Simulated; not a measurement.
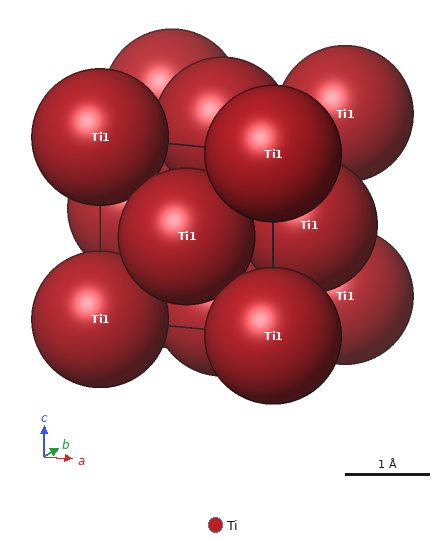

Figure 1. The structure as given in the input (spheres-only view of the cell 4 times as large as that of the calculation, set on its symmetry axes, seen slightly off an axis; atoms are numbered from 1 in the order of the input). An atom can appear more than once, as a periodic image.

**Ti: a failed or faulty run and its cure**

System: Ti (Fm-3m, 1 atom in the cell).
Method of run A: DFT, PBEsol, plane waves, PAW, no spin polarisation.

The structure derives from an entry of the Crystallography Open Database. Some settings of this run were made unusual or wrong on purpose. Text and figures count atoms from 1; the logs count them from 0 in places.

## Input, run A
```yaml
crystal:
  lattice:
    - [0.0, 1.12678569, 1.12678569]
    - [1.12678569, 0.0, 1.12678569]
    - [1.12678569, 1.12678569, 0.0]
  atoms:
    - { symbol: Ti, position: [0.0, 0.0, 0.0] }
basis:
  ecutwfc: 420
kpoints:
  mp_grid: { grid: [26, 26, 26] }
hamiltonian:
  xc: pbesol
scf:
  occupations: { method: gaussian, width: 0.15 }
  max_iter: 80
output:
  forces: true
  eigenvalues: true
  stress: true
```

Command:
```bash
dft run input.yaml --threads 2 --pin off --max-ram 5120MiB --backend cpu --events-out ev --progress --plain --runs-dir out
```

Hardware: 2 threads of AMD EPYC (Zen 5), 32 GiB of memory available, shared host.

## Output, shortened to warnings, some set-up lines, iterations and results (run A)
```
Basis set: ecut = 420 eV, 59 PW (Γ), exchange–correlation on 24×24×24 points (8 copies of the dense FFT grid, shifted against one another)
Symmetry: 48 space group operations
k-points: 511 of 17576
Initial density: superposition of atomic densities (neutral atoms: chi_scale 0, normalization atom), corrected by the library's trained network
[...]
SCF iter   1: F=—  HF=-2431.258511 eV  |F-HF|=—  |Δ(HF+E_count)|=         —  Δρ=7.85e-1  dr2=6.38e0  ethr=1.77e-3  ⟨swp⟩=5.2  Hψ=28038  notcnv=0
SCF iter   2: F=—  HF=-2428.411645 eV  |F-HF|=—  |Δ(HF+E_count)|=    2.85e0  Δρ=2.70e-1  dr2=7.31e-1  ethr=1.77e-3  ⟨swp⟩=3.0  Hψ=15770  notcnv=0  defer=52
SCF iter   3: F=—  HF=-2428.046546 eV  |F-HF|=—  |Δ(HF+E_count)|=   3.65e-1  Δρ=2.55e-2  dr2=4.29e-3  ethr=1.77e-3  ⟨swp⟩=2.6  Hψ=10662  notcnv=0  defer=52
SCF iter   4: F=—  HF=-2428.040194 eV  |F-HF|=—  |Δ(HF+E_count)|=   6.35e-3  Δρ=1.64e-3  dr2=1.46e-5  ethr=3.58e-5  ⟨swp⟩=2.2  Hψ=8087  notcnv=0  defer=52
SCF iter   5: F=—  HF=-2428.040197 eV  |F-HF|=—  |Δ(HF+E_count)|=   2.52e-6  Δρ=2.29e-4  dr2=3.75e-7  ethr=1.22e-7  ⟨swp⟩=2.1  Hψ=8183  notcnv=0  defer=52
SCF iter   6: F=-2428.040197 eV  HF=-2428.040197 eV  |F-HF|=1.17e-10  |Δ(HF+E_count)|=   1.47e-7  Δρ=4.22e-6  dr2=7.08e-11  ethr=8.33e-10  ⟨swp⟩=5.9  Hψ=27787  notcnv=0
SCF 1 converged in 6 iterations: F = -2428.040197 eV  dr2 = 7.08e-11
SCF converged after 6 iterations
Free energy (F): -2428.040197 eV
Harris-Foulkes:  -2428.040197 eV  (|F-HF|=1.17e-10)
Internal energy: -2428.037712 eV  (E = F + TS)
E sigma→0 (E₀):  -2428.038954 eV
Entropy (-TS):   -0.002485 eV (-2.485 meV/atom)
Fermi energy:    77.413350 eV
--- Per-component energies (eV) ---
  E_band       = 550.233478
  E_kinetic    = 382.350550
  E_local      = 346.175600  (includes V_loc(G=0)·N_el)
  E_nonlocal   = 65.580728
  E_hartree    = 72.571603
  E_xc         = -111.028885
  E_vxc        = -140.685217  (∫ρ·V_xc dr)
  E_paw        = -1074.522457  (= ΣΔE_a)
  E_vpaw       = -248.331556  (= ΣTr[D̂ρ^β])
  E_aug_tail   = 0.000137  (compensation charges beyond the density's cutoff)
  E_ewald      = -2109.304373
  E_core_change = 0.139384  (= ΣΔE_core)
  E_smearing   = -0.002485  (= −TS)
  E_closure    = 0.000000  (closes the sum)
  Σ components = -2428.040197   (vs F -2428.040197, Δ=0.00e0)
--- Forces (eV/Å), atoms counted from 1 ---
  atom   1  Ti    -0.00000000     0.00000000     0.00000000
  max |Σ_I F_I| component: 1.23e-31 eV/Å
--- Stress (GPa, compression-positive) ---
     5214.609467       0.000000       0.000000
        0.000000    5214.609467       0.000000
        0.000000       0.000000    5214.609467
  P = ⅓ Tr σ = 5214.6095 GPa (52146.095 kbar)
```

**What went wrong, and how is the input to be mended?**

A setting was made wrong on purpose: a lattice far too small (`crystal.lattice`). The atoms are squeezed together and the pressure is enormous. The run converged all the same; its numbers are those of the faulty input and shouldn't be used.

A run of the same system that converges differs from this input as follows (lines with − go, lines with + come):
```diff
-    - [0.0, 1.12678569, 1.12678569]
-    - [1.12678569, 0.0, 1.12678569]
-    - [1.12678569, 1.12678569, 0.0]
+    - [0.0, 1.9265250939, 1.9265250939]
+    - [1.9265250939, 0.0, 1.9265250939]
+    - [1.9265250939, 1.9265250939, 0.0]
-  max_iter: 80
```

## Output, shortened to warnings, some set-up lines, iterations and results (run B)
```
Basis set: ecut = 420 eV, 283 PW (Γ), exchange–correlation on 40×40×40 points (8 copies of the dense FFT grid, shifted against one another)
Symmetry: 48 space group operations
k-points: 511 of 17576
Initial density: superposition of atomic densities (neutral atoms: chi_scale 0, normalization atom), corrected by the library's trained network
[...]
SCF iter   1: F=—  HF=-2473.699584 eV  |F-HF|=—  |Δ(HF+E_count)|=         —  Δρ=7.66e-3  dr2=6.05e-3  ethr=1.77e-3  ⟨swp⟩=4.4  Hψ=25836  notcnv=0
SCF iter   2: F=—  HF=-2473.697424 eV  |F-HF|=—  |Δ(HF+E_count)|=   2.16e-3  Δρ=2.19e-3  dr2=2.30e-4  ethr=5.04e-5  ⟨swp⟩=3.0  Hψ=13063  notcnv=0  defer=9
SCF iter   3: F=—  HF=-2473.697392 eV  |F-HF|=—  |Δ(HF+E_count)|=   3.27e-5  Δρ=1.10e-3  dr2=3.65e-5  ethr=1.92e-6  ⟨swp⟩=2.4  Hψ=7747  notcnv=0  defer=9
SCF iter   4: F=—  HF=-2473.697409 eV  |F-HF|=—  |Δ(HF+E_count)|=   1.71e-5  Δρ=1.29e-4  dr2=5.35e-7  ethr=3.04e-7  ⟨swp⟩=1.0  Hψ=5101  notcnv=0  defer=9
SCF iter   5: F=-2473.697409 eV  HF=-2473.697409 eV  |F-HF|=3.48e-10  |Δ(HF+E_count)|=   2.58e-7  Δρ=6.79e-6  dr2=2.49e-9  ethr=4.46e-9  ⟨swp⟩=1.9  Hψ=5789  notcnv=0  defer=9
SCF iter   6: F=-2473.697409 eV  HF=-2473.697409 eV  |F-HF|=4.55e-13  |Δ(HF+E_count)|=  1.14e-11  Δρ=4.15e-7  dr2=8.32e-12  ethr=2.08e-11  ⟨swp⟩=1.3  Hψ=13509  notcnv=0
SCF 1 converged in 6 iterations: F = -2473.697409 eV  dr2 = 8.32e-12
SCF converged after 6 iterations
Free energy (F): -2473.697409 eV
Harris-Foulkes:  -2473.697409 eV  (|F-HF|=4.55e-13)
Internal energy: -2473.682289 eV  (E = F + TS)
E sigma→0 (E₀):  -2473.689849 eV
Entropy (-TS):   -0.015120 eV (-15.120 meV/atom)
Fermi energy:    16.478175 eV
--- Per-component energies (eV) ---
  E_band       = -115.277788
  E_kinetic    = 278.067594
  E_local      = -705.383751  (includes V_loc(G=0)·N_el)
  E_nonlocal   = 10.204467
  E_hartree    = 298.935961
  E_xc         = -98.417173
  E_vxc        = -123.804002  (∫ρ·V_xc dr)
  E_paw        = -1023.539279  (= ΣΔE_a)
  E_vpaw       = -172.234075  (= ΣTr[D̂ρ^β])
  E_aug_tail   = 0.000114  (compensation charges beyond the density's cutoff)
  E_ewald      = -1233.689606
  E_core_change = 0.139384  (= ΣΔE_core)
  E_smearing   = -0.015120  (= −TS)
  E_closure    = 0.000000  (closes the sum)
  Σ components = -2473.697409   (vs F -2473.697409, Δ=0.00e0)
--- Forces (eV/Å), atoms counted from 1 ---
  atom   1  Ti    -0.00000000    -0.00000000     0.00000000
  max |Σ_I F_I| component: 7.81e-32 eV/Å
--- Stress (GPa, compression-positive) ---
       22.821504       0.000000      -0.000000
        0.000000      22.821504       0.000000
        0.000000       0.000000      22.821504
  P = ⅓ Tr σ = 22.8215 GPa (228.215 kbar)
```

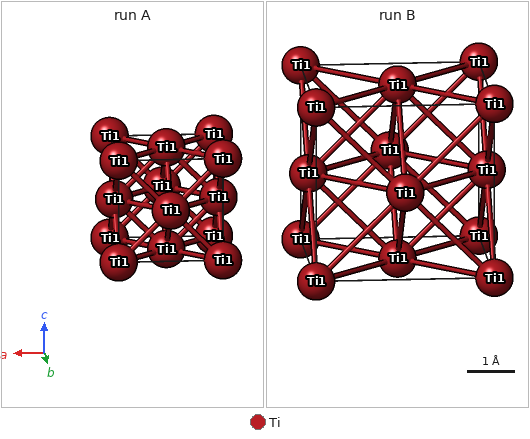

Figure 2. The two input geometries at one scale (ball-and-stick view of the cell 4 times as large as that of the calculation, set on its symmetry axes, seen at an oblique angle). The atoms keep their places relative to the cell (all moves are under 0.005 Å). The volume changes by +399.8 %, with a = b = c 2.254 → 3.853 Å (+71.0 %). Among the contacts that change: Ti1–Ti1 1.594 → 2.725 Å.

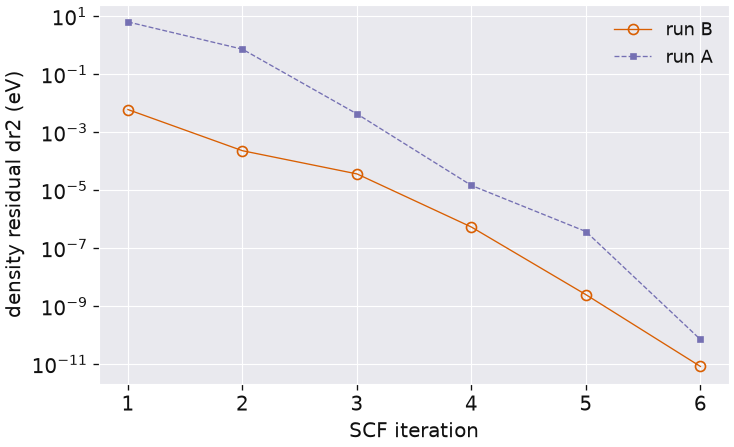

Figure 3. Convergence of the two runs: density residual dr2 against the SCF iteration. Run B takes 6 iterations in all, and run A takes 6.

## The two runs side by side

| quantity | run A | run B |
| --- | --- | --- |
| outcome | converged | converged |
| free energy per atom (eV) | −2428.0402 | −2473.6974 |
| energy per atom, smearing taken to zero (eV) | −2428.0390 | −2473.6898 |
| gap on the mesh (eV) | 0.00 | 0.00 |
| pressure (GPa) | 5214.61 | 22.82 |
| volume per atom (Å³) | 2.86 | 14.30 |
| largest force (eV/Å) | 0.000 | 0.000 |
| SCF iterations | 6 | 6 |
| irreducible k-points | 511 | 511 |
| plane waves at Γ | 59 | 283 |
| wall time (shared host) | 0.6 s | 0.88 s |

With the same functional and potentials, run B lies 45657.2 meV per atom lower. The pressure goes from 5214.61 to 22.82 GPa. The volume per atom goes from 2.86 to 14.30 Å³. The number of SCF iterations is the same. The plane waves at Γ go from 59 to 283.

Notes on run B: The cell is under a pressure of 23 GPa at this level, so it is not at its volume of zero pressure.
